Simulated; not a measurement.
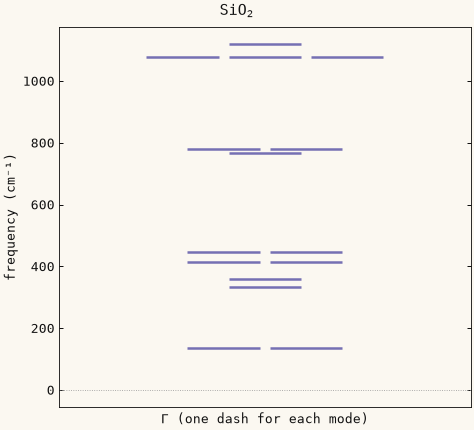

The plot gives the computed zone-centre optical phonon frequencies (the three acoustic modes are left out) for SiO₂, space group I-42d (No. 122).

Structure:
```
CELL_PARAMETERS angstrom
-2.46327 2.46327 3.64208
2.46327 -2.46327 3.64208
2.46327 2.46327 -3.64208
ATOMIC_POSITIONS crystal
Si 0.00000 0.00000 0.00000
Si 0.75000 0.25000 0.50000
O 0.97420 0.62500 0.84920
O 0.37500 0.22420 0.34920
O 0.77580 0.12500 0.15080
O 0.87500 0.02580 0.65080
```

Method: harmonic phonon frequencies at the zone centre with atoms at rest in the given cell, without the long-range term of polar modes, the three translations left out, imaginary frequencies are negative; plane waves with PAW datasets, Γ-centred k mesh. Level: LDA, no spin polarisation.

- wave cutoff: 420 eV
- k mesh: 8×8×8
- occupations: fixed
- pressure: 0 GPa
- phonon method: linear response

> Is the structure dynamically stable by these modes?

No frequency is imaginary, so the structure is stable to these displacements (zone-boundary modes weren't tested here).

> What is the highest frequency?

The highest mode lies at 1120.0 cm⁻¹ (without the field of polar modes).

> List the optical modes with their degeneracies.

136.3 (×2), 332.9, 357.7, 415.2, 426.3, 447.4 (×2), 766.5, 781.2 (×2), 1078.8, 1088.9 (×2), 1120.0 cm⁻¹.

Time and hardware: a run of the LDA phonon calculation behind this took 3.8 min of wall time on 2 threads of Intel Xeon Platinum 8259CL (Skylake/Cascade Lake), with a peak memory of 2.1 GiB. The command was `dft run input.yaml --threads 2 --pin off --max-ram 6144MiB --backend cpu --events-out ev --progress --plain --runs-dir out`. The host was shared, and the program was a development build.
